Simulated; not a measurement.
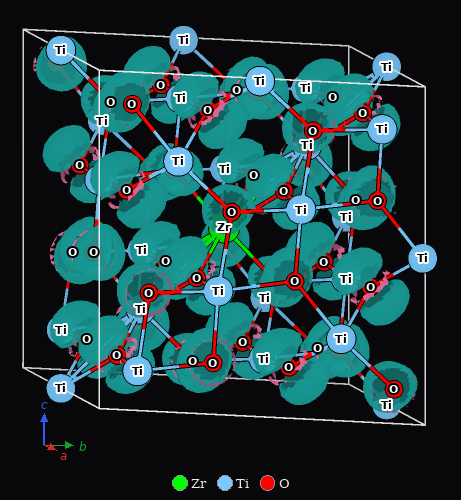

Figure 1: Zr on a titanium site in TiO2 (48-site supercell, charge +1 at the neutral defect's positions). Change of density from the neutral defect, for each electron removed, positive where density is lost: teal surfaces at +0.003 and pink ones at −0.003 1/Å³, in the supercell (defect at the centre) seen slightly off an axis (the regions close to the nuclei are left out). Cores are masked to 1.0 Å (Zr), 1.0 Å (Ti) and 0.6 Å (O).

Host space group Imma; k mesh 2×2×2, Gaussian smearing of 0.05 eV; spin-polarised; the charge is compensated by a uniform background, with no correction for the cell's size. The host cell comes from a database of computed structures, not from a measurement. Periodic copies of the defect are only 6.6 Å apart, so its states may overlap. The defect started at one place with small seeded moments; other sites and spin states weren't tried.

Computed with DFT PBE, scalar-relativistic, plane waves, PAW.

In a PAW calculation such maps are meaningful between the atoms, not at the nuclei.

### Where does the charge come from or go?

The map is the change of the whole density, so it holds the host's screening as well as the carrier: under 10 % of it stands above the even share that like atoms far from the site hold, and about 15 % lies on the seven atoms within 2.2 Å of the site, out of 48. Shares are sums over atomic cells sized by the Bader volumes. Semilocal functionals spread out holes in oxides and halides, where they can trap themselves on one or two anions. Neither charge state keeps a moment in this calculation; in the one with an odd electron count both spins share partly filled bands, which isn't shown to be the ground state. The charged cell has no gap at its Fermi level and the moment changes by less than the charge: the charge is exchanged largely with partly filled bands or levels, so in this small cell it isn't a clean charge state of the defect, whatever the isolated defect does.

Run times: 4 timed runs behind this (inputs of 48 atoms) took 13 s to 8 min of wall time each, on 4 threads of Arm Neoverse V2. Launch command: `dft run input.yaml --threads 4 --pin off --max-ram 10240MiB --backend cpu --events-out ev --progress --plain --runs-dir out`. The machines were shared with other jobs. The program was a development build.
